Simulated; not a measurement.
Input

```
crystal:
  lattice:
    - [4.0520213434, 0.0, 0.0]
    - [-2.0260106717, 3.5091534201, 0.0]
    - [0.0, 0.0, 62.006987826]
  atoms:
    - { symbol: Te, position: [0.6666666667, 0.3333333333, 0.354826895] }
    - { symbol: Pt, position: [0.0, 0.0, 0.3767734615] }
    - { symbol: Te, position: [0.3333333333, 0.6666666667, 0.398720028] }
    - { symbol: Te, position: [0.6666666667, 0.3333333333, 0.4369779206] }
    - { symbol: Pt, position: [0.0, 0.0, 0.4589244872] }
    - { symbol: Te, position: [0.3333333333, 0.6666666667, 0.4808710537] }
    - { symbol: Te, position: [0.6666666667, 0.3333333333, 0.5191289463] }
    - { symbol: Pt, position: [0.0, 0.0, 0.5410755128] }
    - { symbol: Te, position: [0.3333333333, 0.6666666667, 0.5630220794] }
    - { symbol: Te, position: [0.6666666667, 0.3333333333, 0.601279972] }
    - { symbol: Pt, position: [0.0, 0.0, 0.6232265385] }
    - { symbol: Te, position: [0.3333333333, 0.6666666667, 0.645173105] }
  periodic: [true, true, false]
basis:
  ecutwfc: 420
kpoints:
  mp_grid: { grid: [12, 12, 1] }
hamiltonian:
  xc: pbe
  dispersion: d3bj
scf:
  occupations: { method: gaussian, width: 0.1 }
output:
  forces: true
  stress: true
  eigenvalues: true
  write_density: true
  write_potential: true
  elf: true
  volumetric_format: npy
relax:
  adjacent_minimum: "off"
  f_tol: 0.005
  max_steps: 80
  cell: { stress_2d_tol: 0.02 }
```

Launched as:

```sh
dft run input.yaml --threads 8 --pin off --max-ram 22528MiB --backend cpu --events-out ev --progress --plain --runs-dir out
```

The fields are those of the run's last geometry, not of the input's.

Computed with an electronic-structure code, DFT PBE+D3(BJ), scalar-relativistic, plane waves, PAW.

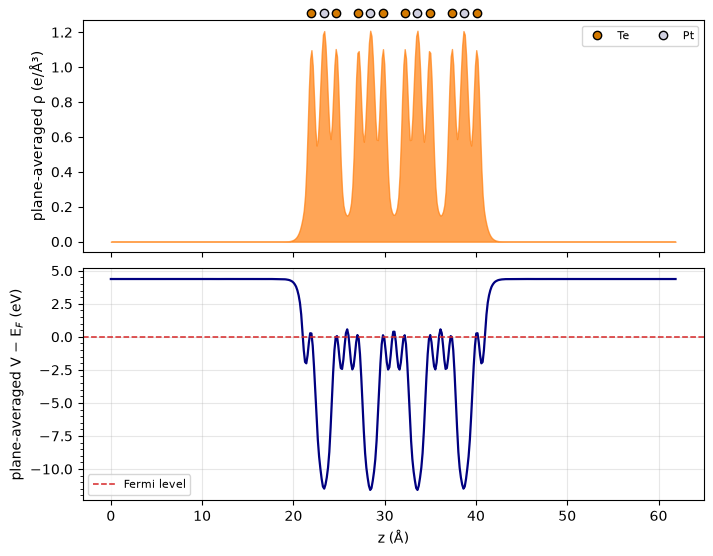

Te2Pt (slab). Plane average of the electrostatic potential energy of an electron and of the valence pseudo-density across the slab. Circles mark the heights of the atoms.

### How far below the vacuum level is the Fermi level?

The potential is flat in the vacuum, 4.37 eV above the Fermi level; this is the work function, the same on both faces.

### How thick is the slab, and how wide the vacuum?

The outermost nuclei are 18.1 Å apart, in 12 atomic planes; the rest of the cell's height, 43.9 Å, is vacuum.

A run of the PBE+D3(BJ) cell relaxation behind this (12 atoms in its input) needed 3.8 min (wall time) on 8 threads of Intel Xeon at 2.7 GHz, with a peak memory of 4.6 GiB. The host was shared, so the time is rough. The program was a development build.
